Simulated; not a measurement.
Al14GaP16 (cell with a defect)

The calculation's input:

```
crystal:
  lattice:
    - [5.4711284521, -5.4711284521, -5.4711284521]
    - [-5.4711284521, -5.4711284521, 5.4711284521]
    - [-5.4711284521, 5.4711284521, -5.4711284521]
  atoms:
    - { symbol: Ga, position: [0.75, 0.5, 0.75] }
    - { symbol: Al, position: [0.25, 0.5, 0.25] }
    - { symbol: Al, position: [0.25, 0.75, 0.0] }
    - { symbol: Al, position: [0.0, 0.25, 0.75] }
    - { symbol: Al, position: [0.25, 0.0, 0.75] }
    - { symbol: Al, position: [0.0, 0.5, 0.5] }
    - { symbol: Al, position: [0.0, 0.75, 0.25] }
    - { symbol: Al, position: [0.75, 0.25, 0.0] }
    - { symbol: Al, position: [1.0, 1.0, 1.0] }
    - { symbol: Al, position: [0.75, 0.75, 0.5] }
    - { symbol: Al, position: [0.5, 0.25, 0.25] }
    - { symbol: Al, position: [0.75, 0.0, 0.25] }
    - { symbol: Al, position: [0.5, 0.5, 0.0] }
    - { symbol: Al, position: [0.5, 0.75, 0.75] }
    - { symbol: Al, position: [0.5, 0.0, 0.5] }
    - { symbol: P, position: [0.0, 0.25, 0.5] }
    - { symbol: P, position: [1.0, 0.5, 0.25] }
    - { symbol: P, position: [1.0, 0.75, 1.0], spin: 0.15 }
    - { symbol: P, position: [0.75, 0.25, 0.75], spin: 0.15 }
    - { symbol: P, position: [1.0, 1.0, 0.75] }
    - { symbol: P, position: [0.75, 0.5, 0.5], spin: 0.15 }
    - { symbol: P, position: [0.75, 0.75, 0.25] }
    - { symbol: P, position: [0.5, 0.25, 0.0] }
    - { symbol: P, position: [0.75, 1.0, 1.0] }
    - { symbol: P, position: [0.5, 0.5, 0.75], spin: 0.16 }
    - { symbol: P, position: [0.5, 0.75, 0.5] }
    - { symbol: P, position: [0.25, 0.25, 0.25] }
    - { symbol: P, position: [0.5, 0.0, 0.25] }
    - { symbol: P, position: [0.25, 0.5, 1.0] }
    - { symbol: P, position: [0.25, 0.75, 0.75] }
    - { symbol: P, position: [0.25, 0.0, 0.5] }
basis:
  ecutwfc: 420
  xc_grid: 2
kpoints:
  mp_grid: { grid: [2, 2, 2], shift: [0.5, 0.5, 0.5] }
hamiltonian:
  xc: pbesol
scf:
  occupations: { method: gaussian, width: 0.02 }
output:
  forces: true
  stress: false
  eigenvalues: true
  populations: true
  write_density: true
  write_potential: true
  elf: true
  volumetric_format: npy
magnetization:
  spin_polarized: true
relax:
  adjacent_minimum: "off"
  f_tol: 0.02
  max_steps: 60
```

Launched as:

```sh
dft run input.yaml --threads 4 --pin off --max-ram 8192MiB --backend cpu --events-out ev --progress --plain --runs-dir out
```

The fields are those of the run's last geometry, not of the input's.

Spin-polarised.

These are results of DFT PBEsol, scalar-relativistic, plane waves, PAW, not measurements.

Predict the valence pseudo-density and electron localisation function between the atoms.

Answer. Ga–P (2.36 Å): the density is about 0.51 e/Å³ at the midpoint; the ELF peaks at about 0.90 in the valence shell of P, 0.7 Å from its nucleus, and is about 0.75 at the midpoint.
Al–P (2.38 Å): ρ at the midpoint is about 0.51 e/Å³; the ELF peaks at about 0.95 between the atoms.

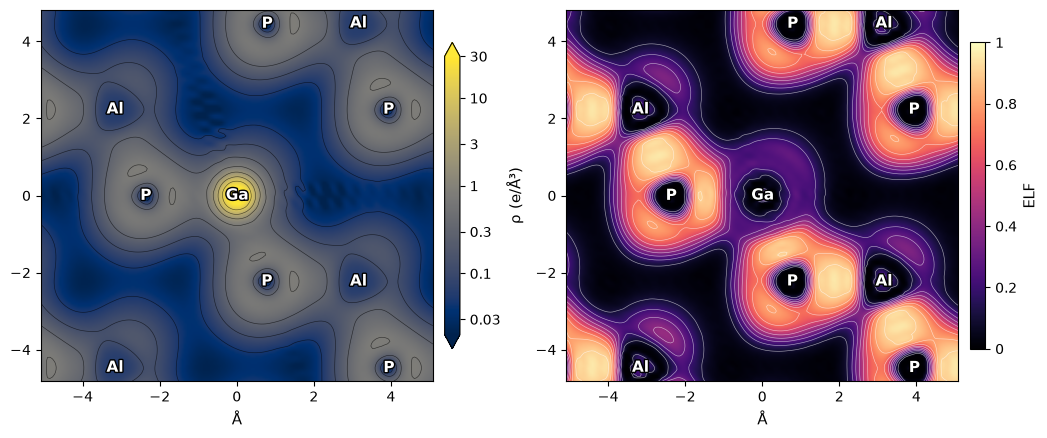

Computed valence pseudo-density and electron localisation function on the (100) plane of the calculation cell, in this order. 

The density is the valence pseudo-density of a PAW calculation; it isn't the true density close to the nuclei.

Time and hardware: a run of the PBEsol relaxation behind this (31 atoms in its input) took 60 s (wall time) on 4 threads of Intel Xeon Platinum 8259CL (Skylake/Cascade Lake), with a peak memory of 1.7 GiB. The host was shared, and the program was a development build.
